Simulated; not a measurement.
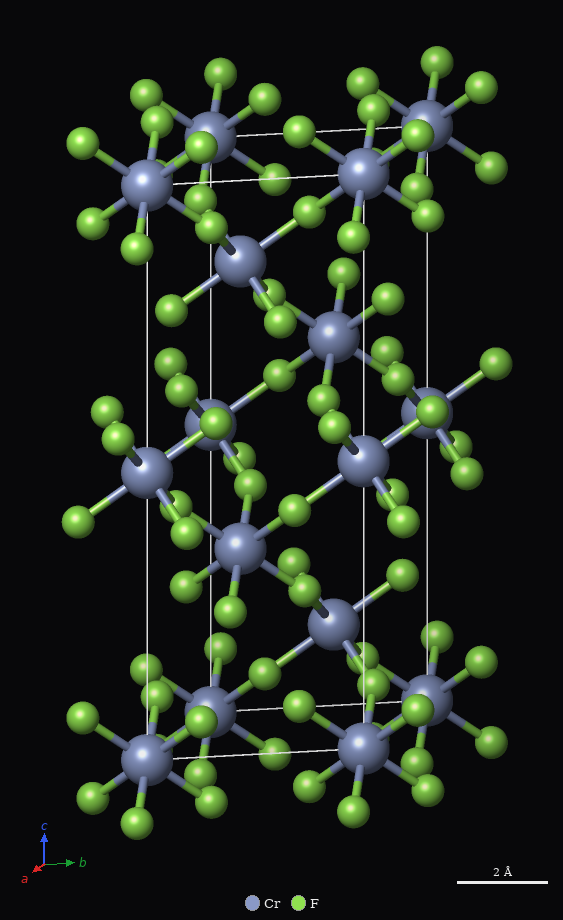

Ball-and-stick drawing of the structure, looking slightly off an axis. Atoms at the boundary of the conventional unit cell (the box) are drawn once for each face, edge or corner they touch. A few atoms beyond the faces are included.

In words:

Formula: CrF₃. Space group: R-3c (No. 167). Lattice: rhombohedral (trigonal R). One cell contains 6 Cr, 18 F, 24 atoms in all. Each Cr is bonded to six F in an octahedral arrangement at about 1.9 Å. The neighbours of F are two Cr in a bent arrangement at about 1.9 Å. The bonds build a three-dimensional framework.

Provenance: a measured structure from the Crystallography Open Database, scaled to 98.1 % of the listed volume; not relaxed. A calculation with the program used it as input.

Cost: the run behind this (8 atoms in its input) took 55 s of wall time on one thread (processor not recorded). The program was a development build.
